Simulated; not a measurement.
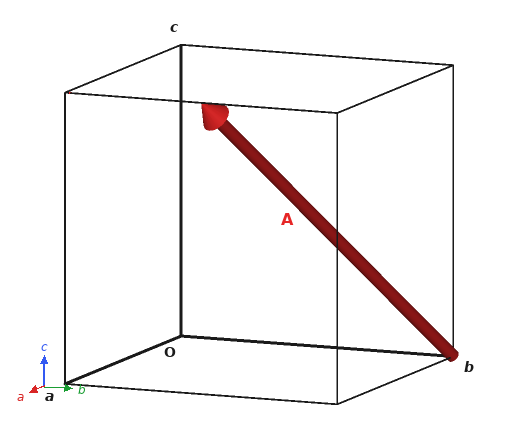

The arrow starts at a corner of the unit cell and ends on its surface; where a tip isn't a corner, dashed lines run from it parallel to the axes. Crystal: SnSb, coordinates from a relaxation at a target pressure of 30 GPa with DFT PBE, scalar-relativistic, plane waves, PAW. The drawing is computed from the coordinates (standard cell, symmetry found to 0.002 Å).

a = 5.617 Å, b = 5.617 Å, c = 5.617 Å, α = 90.00°, β = 90.00°, γ = 90.00°.

Index the direction.

Arrow A runs from (0, 1, 0) to (1, 1/2, 1), so [2 −1 2].

How long is the vector ua + vb + wc?

16.851 Å.

In Fm-3m (No. 225), how many directions are equivalent to A (Laue class m-3m, both senses counted)?

24.

The run behind this (2 atoms in its input) took 2.5 min of wall time on one thread (processor not recorded). The program was a development build.
